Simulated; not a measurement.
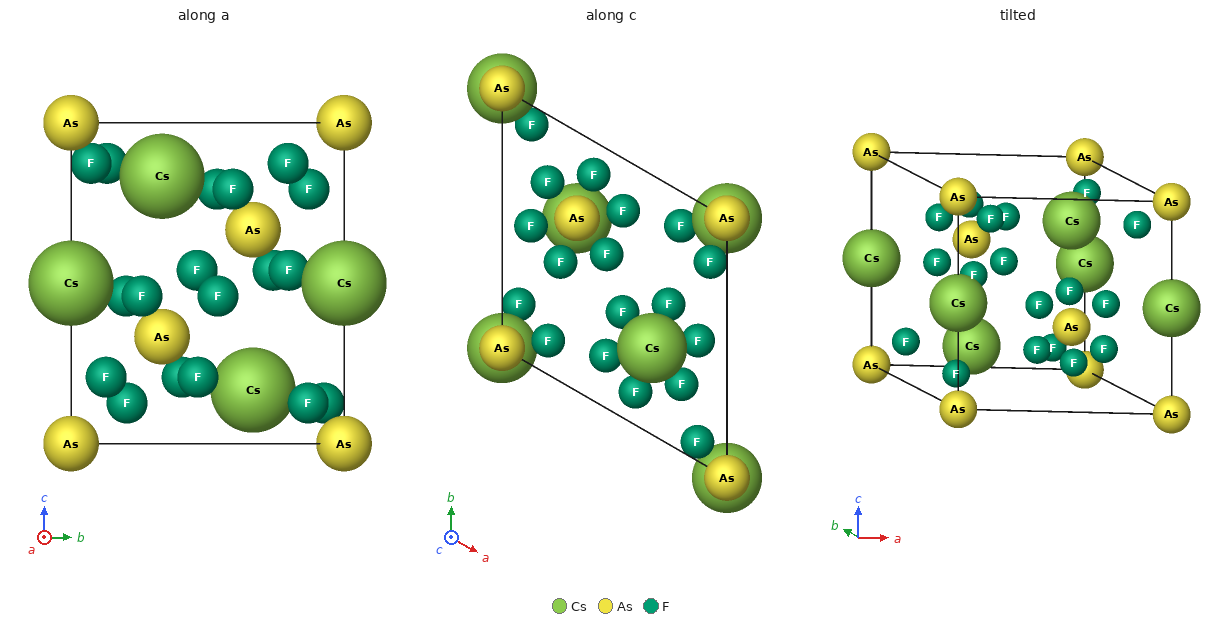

Shown here is a spheres-only view of the crystal, taken along the a axis, along the c axis and slightly off an axis. Atoms at the boundary of the conventional unit cell (the box) are drawn once for each face, edge or corner they touch.

Size of the cell: a = 8.008 Å, b = 8.008 Å, c = 8.150 Å, α = 90.00°, β = 90.00°, γ = 120.00°.

Find the formula by counting the atoms in the cell.

CsAsF₆. The cell holds 3 Cs, 3 As, 18 F, counting shared atoms by their share.

What are the crystal system and the lattice centring?

Rhombohedral (trigonal R) lattice; the crystal system is trigonal.

The structure comes from a structure listed in the Materials Project. The geometry comes from a coarse first relaxation with DFT PBE, scalar-relativistic, plane waves, PAW.

Timing: the PBE cell relaxation behind this (8 atoms in its input) took 25 s on one thread of Arm Neoverse V1, with a peak memory of 0.37 GiB. The host was shared with other jobs. The program was a development build.
